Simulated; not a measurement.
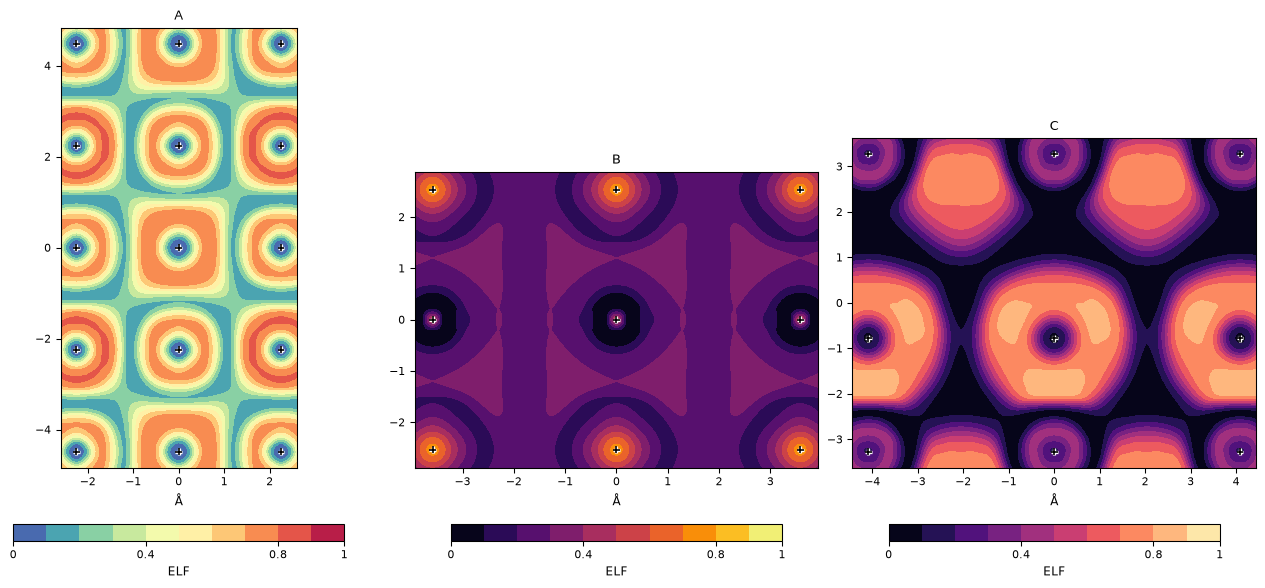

The electron localisation function of 3 systems, each on a plane through atoms (crosses mark nuclei in the plane).

Theory: DFT PBE, scalar-relativistic, plane waves, PAW.

System 1: MgSe, the (100) plane of the conventional cell. Space group P6₃mc; a structure from a database of computed crystals, not necessarily the ambient phase; changed on purpose from its base cell (volume × 0.88, shape and atoms relaxed); computed pressure about 7 GPa in this cell.

System 2: Ta2CN, the (110) plane of the conventional cell. Space group P4/mmm; a structure from a database of computed crystals, not necessarily the ambient phase; changed on purpose from its base cell (volume × 1.03, shape and atoms relaxed); computed pressure about −9 GPa in this cell; computed without spin polarisation.

```
CELL_PARAMETERS angstrom
3.17265 0.00000 0.00000
0.00000 3.17265 0.00000
0.00000 0.00000 4.49690
ATOMIC_POSITIONS crystal
Ta 0.00000 0.00000 0.00000
Ta 0.50000 0.50000 0.50000
C 0.00000 0.00000 0.50000
N 0.50000 0.50000 0.00000
```

System 3: GaNi3, the (101) plane of the conventional cell. Space group Pm-3m; a cell that goes back to a database of computed crystals (as listed there, or changed since), not necessarily the ambient phase; spin-polarised.

Q: Match each panel to its system.

A: Panel A is system 2, Ta2CN: the plane holds Ta, C and N. Ta–N (2.24 Å): the ELF peaks at about 0.80 in the valence shell of N, 0.6 Å from its nucleus, and is about 0.15 at the midpoint (no localised pair shows between them). Panel B is system 3, GaNi3: the plane holds Ga and Ni. Ga–Ni (2.53 Å): the ELF is about 0.30 at the midpoint: no shared electron pair shows on this line. Panel C is system 1, MgSe: the plane holds Mg and Se. Mg–Se (2.49 Å): the ELF peaks at about 0.85 in the valence shell of Se, 1.2 Å from its nucleus, and falls to about 0.05 next to Mg (an ionic contact with no shared pair).

Wall times with 4 atoms in the input: PBE fixed-volume relaxation (2 runs), 17 to 24 s each; PBE cell relaxation, 92 s. They ran on one thread of Intel Xeon Platinum 8259CL (Skylake/Cascade Lake). Launch command: `dft run input.yaml --threads 1 --pin off --max-ram 2560MiB --backend cpu --events-out ev --progress --plain --runs-dir out`. The times give a sense of scale, and aren't a controlled comparison. The hosts were shared with other jobs. The program was a development build.
